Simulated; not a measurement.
## Geometry relaxation, with input and output: SnS2 (part 2 of 2)

The same run, continued: SnS2 (3 atoms in the cell); DFT r2SCAN+D3(BJ), scalar-relativistic, plane waves, PAW, no spin polarisation; cutoff 500 eV, 9×9×6 k-mesh, fixed occupations. The structure derives from an entry of the Crystallography Open Database.

Geometry of the input (Å; fractional positions):
```
3.6220  0.0000  0.0000
-1.8110  3.1368  0.0000
0.0000  0.0000  5.5858
Sn 0.0000  0.0000  0.0000
S  0.3333  0.6667  0.2617
S  0.6667  0.3333  0.7383
```

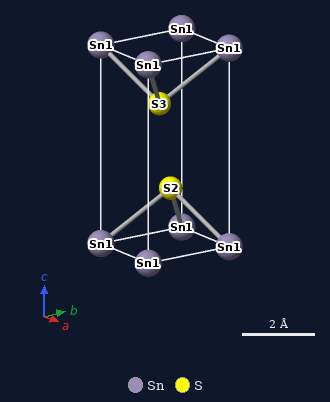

Fig. 1: The geometry at step 2 of the log (ball-and-stick view of the cell of the calculation, seen slightly off an axis; atoms are numbered from 1 in the order of the input).

## The program's output, continued
```
relax step   3: F+E_penalty+E_count = -7852.14858794 eV  Δ(F+E_penalty+E_count) = -6.078e-3 eV  max|allowed force component| = 3.702e-3 eV/Å  Δτ_max = 0.0079 Å  P = +3.001 GPa  Ω = 63.767 Å³  energy of the carried Pulay correction = -3.352e-5 eV  (8 SCF iters, accepted)
Crystal: 3 atoms, lattice volume = 63.825 Å³
iter 1 solved again at ethr=1.90e-8 eV; its pass at ethr=3.10e-3 eV (dr2=4.94e-6 eV) is discarded
SCF iter   1: F=—  HF=-7852.149648 eV  |F-HF|=—  |Δ(HF+E_count)|=         —  Δρ=9.31e-5  dr2=4.87e-6  dr2_τ=9.17e-6  ethr=1.90e-8  ⟨swp⟩=3.0  Hψ=5863  notcnv=0  defer=77
preconditioner: auto → Resta (q_TF=auto, 2.349 Å⁻¹)  ε∞=2.9  [insulator: Δε(μ)=1.461 eV  Ē_g=17.074 eV  n_scr=22 (ndim 8)  ℏωp=23.7 eV  f_vac=0.012  ε∞_Penn≈2.9]
SCF iter   2: F=—  HF=-7852.149674 eV  |F-HF|=—  |Δ(HF+E_count)|=   2.61e-5  Δρ=6.11e-5  dr2=2.46e-6  dr2_τ=2.02e-8  ethr=1.87e-8  ⟨swp⟩=2.1  Hψ=1707  notcnv=0  defer=96
SCF iter   3: F=—  HF=-7852.149674 eV  |F-HF|=—  |Δ(HF+E_count)|=   3.26e-7  Δρ=2.29e-5  dr2=7.04e-7  dr2_τ=4.28e-8  ethr=9.46e-9  ⟨swp⟩=2.0  Hψ=1544  notcnv=0  defer=97
SCF iter   4: F=—  HF=-7852.149674 eV  |F-HF|=—  |Δ(HF+E_count)|=   1.29e-7  Δρ=9.31e-6  dr2=6.66e-8  dr2_τ=1.52e-9  ethr=2.71e-9  ⟨swp⟩=2.4  Hψ=1427  notcnv=0  defer=98
SCF iter   5: F=-7852.149674 eV  HF=-7852.149674 eV  |F-HF|=1.36e-9  |Δ(HF+E_count)|=   1.06e-8  Δρ=2.01e-6  dr2=2.22e-9  dr2_τ=7.68e-11  ethr=5.64e-11  ⟨swp⟩=9.6  Hψ=8717  notcnv=0
SCF 4 converged in 5 iterations: F = -7852.149674 eV  dr2 = 2.22e-9
relax step   4: F+E_penalty+E_count = -7852.14967404 eV  Δ(F+E_penalty+E_count) = -1.086e-3 eV  max|allowed force component| = 1.165e-2 eV/Å  Δτ_max = 0.0002 Å  P = +2.926 GPa  Ω = 63.825 Å³  energy of the carried Pulay correction = -3.986e-5 eV  (5 SCF iters, dr2 threshold 1.47e-8 eV, accepted)
Crystal: 3 atoms, lattice volume = 63.796 Å³
iter 1 solved again at ethr=5.08e-9 eV; its pass at ethr=3.10e-3 eV (dr2=1.32e-6 eV) is discarded
SCF iter   1: F=—  HF=-7852.149153 eV  |F-HF|=—  |Δ(HF+E_count)|=         —  Δρ=4.01e-5  dr2=1.28e-6  dr2_τ=3.60e-6  ethr=5.08e-9  ⟨swp⟩=2.0  Hψ=5396  notcnv=0  defer=2
preconditioner: auto → Resta (q_TF=auto, 2.349 Å⁻¹)  ε∞=2.9  [insulator: Δε(μ)=1.464 eV  Ē_g=17.078 eV  n_scr=22 (ndim 8)  ℏωp=23.7 eV  f_vac=0.012  ε∞_Penn≈2.9]
SCF iter   2: F=—  HF=-7852.149158 eV  |F-HF|=—  |Δ(HF+E_count)|=   4.51e-6  Δρ=2.70e-5  dr2=5.15e-7  dr2_τ=3.86e-9  ethr=4.92e-9  ⟨swp⟩=2.0  Hψ=1550  notcnv=0  defer=2
SCF iter   3: F=—  HF=-7852.149158 eV  |F-HF|=—  |Δ(HF+E_count)|=   5.18e-8  Δρ=8.63e-6  dr2=7.39e-8  dr2_τ=8.29e-9  ethr=1.98e-9  ⟨swp⟩=2.0  Hψ=1522  notcnv=0  defer=2
SCF iter   4: F=-7852.149158 eV  HF=-7852.149158 eV  |F-HF|=4.83e-9  |Δ(HF+E_count)|=   7.54e-9  Δρ=3.34e-6  dr2=9.70e-9  dr2_τ=1.75e-10  ethr=7.23e-11  ⟨swp⟩=10.6  Hψ=7999  notcnv=0
SCF 5 converged in 4 iterations: F = -7852.149158 eV  dr2 = 9.70e-9
relax step   5: F+E_penalty+E_count = -7852.14915788 eV  Δ(F+E_penalty+E_count) = +5.162e-4 eV  max|allowed force component| = 1.407e-4 eV/Å  Δτ_max = 0.0005 Å  P = +2.998 GPa  Ω = 63.796 Å³  energy of the carried Pulay correction = -3.675e-5 eV  (4 SCF iters, dr2 threshold 1.88e-8 eV, accepted)
Initial wavefunctions: pseudopotential atomic-orbital guess (no wavefunctions were taken with the density)
iter 1 solved again at ethr=3.79e-7 eV; its pass at ethr=3.10e-3 eV (dr2=9.84e-5 eV) is discarded
SCF iter   1: F=—  HF=-7852.149197 eV  |F-HF|=—  |Δ(HF+E_count)|=         —  Δρ=5.43e-6  dr2=1.13e-8  dr2_τ=5.96e-9  ethr=3.79e-7  ⟨swp⟩=3.4  Hψ=8094  notcnv=0  defer=120
eigensolver tolerance schedule: the retry pair's looser diagonalisation over-reported the residual by 8730.15 of it (diagonalisation noise at an unbounded share of the residual, at the tolerance the schedule requests for it); recorded, not acted on — ethr = c·dr2/N_el stays at c = 1.0e-1
SCF iter   2: F=—  HF=-7852.149197 eV  |F-HF|=—  |Δ(HF+E_count)|=   2.18e-7  Δρ=2.55e-6  dr2=1.59e-9  dr2_τ=5.79e-10  ethr=4.34e-11  ⟨swp⟩=2.9  Hψ=2115  notcnv=0  defer=108
SCF iter   3: F=—  HF=-7852.149197 eV  |F-HF|=—  |Δ(HF+E_count)|=   3.62e-9  Δρ=6.66e-7  dr2=1.31e-10  dr2_τ=3.78e-11  ethr=6.11e-12  ⟨swp⟩=2.0  Hψ=1515  notcnv=0  defer=108
SCF iter   4: F=—  HF=-7852.149197 eV  |F-HF|=—  |Δ(HF+E_count)|=  2.37e-10  Δρ=1.18e-7  dr2=6.43e-12  dr2_τ=1.09e-12  ethr=1.00e-12  ⟨swp⟩=2.7  Hψ=1814  notcnv=0  defer=108
SCF iter   5: F=-7852.149197 eV  HF=-7852.149197 eV  |F-HF|=5.46e-12  |Δ(HF+E_count)|=  3.64e-12  Δρ=5.48e-8  dr2=1.02e-12  dr2_τ=3.32e-13  ethr=1.00e-12  ⟨swp⟩=9.0  Hψ=6479  notcnv=0
SCF 6 converged in 5 iterations: F = -7852.149197 eV  dr2 = 1.02e-12
relax step   6: F+E_penalty+E_count = -7852.14919677 eV  Δ(F+E_penalty+E_count) = -3.889e-5 eV  max|allowed force component| = 1.541e-4 eV/Å  Δτ_max = 0.0000 Å  P = +2.998 GPa  Ω = 63.796 Å³  stress off target by 2.32e-3 GPa  SCF on the basis re-selected at this cell (its energy is not comparable with the rows above)  (5 SCF iters)
basis re-selected at this cell: Δ(F+E_penalty+E_count) = -3.889e-5 eV, ΔP = +0.000 GPa vs the last step (what re-selecting the basis moved, of the pressure what is left beyond the Pulay correction that the steps carried, after the strain that the cell walked since its last selection, with what the two solves' SCF thresholds leave and, on support functions, any second-order correction that the steps lacked; it is no measure of the basis error at this ecutwfc). This SCF's stress stands 2.32e-3 GPa from its target on what of the cell is left free (relax.cell.stress_tol is 2.00e-2 GPa) and its largest allowed force component is 1.54e-4 eV/Å (relax.f_tol is 2.00e-3 eV/Å): within both
SCF converged after 5 iterations
Free energy (F): -7852.149197 eV
Harris-Foulkes:  -7852.149197 eV  (|F-HF|=5.46e-12)
Internal energy: -7852.149197 eV  (E = F + TS)
E sigma→0 (E₀):  -7852.149197 eV
Fermi energy:    7.425298 eV
--- Per-component energies (eV) ---
  E_band       = -114.203422
  E_kinetic    = 401.944613
  E_local      = -1448.782968  (includes V_loc(G=0)·N_el)
  E_nonlocal   = 26.401057
  E_hartree    = 783.844564
  E_xc         = -556.571962
  E_vxc        = -291.336649  (∫ρ·V_xc dr)
  E_paw        = -5385.575513  (= ΣΔE_a)
  E_vpaw       = -385.160142  (= ΣTr[D̂ρ^β])
  E_aug_tail   = 0.000002  (compensation charges beyond the density's cutoff)
  E_vtau       = 15.041538  (kinetic-family band-sum trace: ∫τ·v_τ [+ j·A + Jᵃ·Aᵃ] dr)
  E_ewald      = -1673.427853
  E_disp       = -0.496923  (pairwise vdW)
  E_core_change = 0.515786  (= ΣΔE_core)
  E_smearing   = -0.000000  (= −TS)
  E_closure    = 0.000000  (closes the sum)
  Σ components = -7852.149197   (vs F -7852.149197, Δ=0.00e0)
--- Forces (eV/Å), atoms counted from 1 ---
  atom   1  Sn     0.00000000    -0.00000000     0.00000000
  atom   2  S     -0.00000000     0.00000000    -0.00015413
  atom   3  S     -0.00000000    -0.00000000     0.00015413
  max |Σ_I F_I| component: 3.70e-17 eV/Å
--- Stress (GPa, compression-positive) ---
        2.997683       0.000000      -0.000000
       -0.000000       2.997683       0.000000
       -0.000000       0.000000       2.999982
  P = ⅓ Tr σ = 2.9984 GPa (29.984 kbar)
--- Band table (eV; the first three rows and the last of 62) ---
  k-point 0: bands = ["-14.5348", "-14.5348", "-14.4764", "-14.4487", "-14.4487", "-7.4843", "-5.1451", "1.1699", "6.4473", "6.4473", "6.6689", "6.6689", "7.4253", "9.6727", "11.2696", "13.1113", "13.1113"]
  k-point 1: bands = ["-14.5348", "-14.5348", "-14.4763", "-14.4487", "-14.4487", "-7.4242", "-5.2891", "1.4796", "6.3904", "6.3904", "6.7463", "6.7463", "6.7811", "10.1116", "11.3112", "12.9984", "12.9984"]
  k-point 2: bands = ["-14.5348", "-14.5348", "-14.4761", "-14.4487", "-14.4487", "-7.2816", "-5.5864", "2.2384", "5.6285", "6.3215", "6.3215", "6.8572", "6.8572", "10.7091", "11.3941", "12.7894", "12.7894"]
  k-point 61: bands = ["-14.5668", "-14.5668", "-14.4488", "-14.4488", "-14.4183", "-4.7534", "-4.7534", "-0.1434", "2.7129", "2.7129", "3.2258", "6.9505", "6.9505", "10.8322", "13.0089", "13.0089", "14.7360"]
--- Relaxed structure (5 steps of the walk, 4 accepted, 1 SCFs on fresh bases) ---
  F+E_penalty+E_count = -7852.14919677 eV   max|allowed force component| = 1.541e-4 eV/Å   (the final SCF, on the basis selected at the relaxed cell)
  cell:  # Å, volume = 63.7962 Å³
    - [3.62296917600291, 2.8875139546182686e-11, -1.7488492782743398e-33]
    - [-1.8114845880264616, 3.1375833435320577, -1.1449725639968455e-33]
    - [-2.6970317616284704e-33, -3.5960423488379603e-33, 5.612226701200221]
  atoms:
    - { symbol: Sn, position: [-1.5440447264163622e-35, -7.248473187067983e-36, 1.0352031284671125e-19] }
    - { symbol: S, position: [0.33333333333333337, 0.6666666666666666, 0.2602003873468088] }
    - { symbol: S, position: [0.6666666666666666, 0.33333333333333337, 0.7397996126531912] }
```

## Trajectory as extended XYZ (Å, eV, eV/Å), 6 frames, from step=1 to step=6
```
3
Lattice="3.6220 0.0000 0.0000 -1.8110 3.1368 0.0000 0.0000 0.0000 5.5858" Properties=species:S:1:pos:R:3:forces:R:3 step=1 energy=-7852.14251 pressure_GPa=3.09
Sn    0.0000    0.0000    0.0000    0.0000   0.0000   0.0000
S     0.0000    2.0912    1.4621    0.0000   0.0000  -0.0384
S     1.8110    1.0456    4.1237    0.0000   0.0000   0.0384
3
Lattice="3.6353 0.0000 0.0000 -1.8177 3.1483 0.0000 0.0000 0.0000 5.6324" Properties=species:S:1:pos:R:3:forces:R:3 step=2 energy=-7852.15879 pressure_GPa=2.85 accepted=F
Sn    0.0000    0.0000    0.0000    0.0000   0.0000   0.0000
S     0.0000    2.0989    1.4473    0.0000   0.0000   0.1357
S     1.8177    1.0494    4.1852    0.0000   0.0000  -0.1357
3
Lattice="3.6244 0.0000 0.0000 -1.8122 3.1388 0.0000 0.0000 0.0000 5.6051" Properties=species:S:1:pos:R:3:forces:R:3 step=3 energy=-7852.14859 pressure_GPa=3.00
Sn    0.0000    0.0000    0.0000    0.0000   0.0000   0.0000
S     0.0000    2.0926    1.4592    0.0000   0.0000   0.0037
S     1.8122    1.0463    4.1459    0.0000   0.0000  -0.0037
3
Lattice="3.6235 0.0000 0.0000 -1.8118 3.1381 0.0000 0.0000 0.0000 5.6130" Properties=species:S:1:pos:R:3:forces:R:3 step=4 energy=-7852.14967 pressure_GPa=2.93
Sn    0.0000    0.0000    0.0000    0.0000   0.0000   0.0000
S     0.0000    2.0920    1.4611    0.0000   0.0000  -0.0117
S     1.8118    1.0460    4.1520    0.0000   0.0000   0.0117
3
Lattice="3.6230 0.0000 0.0000 -1.8115 3.1376 0.0000 0.0000 0.0000 5.6122" Properties=species:S:1:pos:R:3:forces:R:3 step=5 energy=-7852.14916 pressure_GPa=3.00
Sn    0.0000    0.0000    0.0000    0.0000   0.0000   0.0000
S     0.0000    2.0917    1.4603    0.0000   0.0000  -0.0001
S     1.8115    1.0459    4.1519    0.0000   0.0000   0.0001
3
Lattice="3.6230 0.0000 0.0000 -1.8115 3.1376 0.0000 0.0000 0.0000 5.6122" Properties=species:S:1:pos:R:3:forces:R:3 step=6 energy=-7852.14920 pressure_GPa=3.00
Sn    0.0000    0.0000    0.0000    0.0000   0.0000   0.0000
S     0.0000    2.0917    1.4603    0.0000   0.0000  -0.0002
S     1.8115    1.0459    4.1519    0.0000   0.0000   0.0002
```

## Key numbers

```tsv
quantity	value
outcome	converged
space group (tolerance 0.01 Å)	P-3m1 (164)
electrons treated	26
free energy	−7852.1492 eV
Fermi energy	7.425 eV
gap on the k-point mesh	1.46 eV
pressure	3.00 GPa
final volume	63.80 Å³
largest force (length of the vector) at the end	under 0.001 eV/Å
final cell	a = 3.623 Å, b = 3.623 Å, c = 5.612 Å, α = 90.00°, β = 90.00°, γ = 120.00°
hardware	2 threads of Arm Neoverse V1, 24 GiB of memory available, shared host
wall time	32 s (CPU time 64 s)
peak memory	0.54 GiB
```

Notes on the run: the dispersion correction has no parameters fitted for this combination and takes those fitted for r2SCAN with other terms.
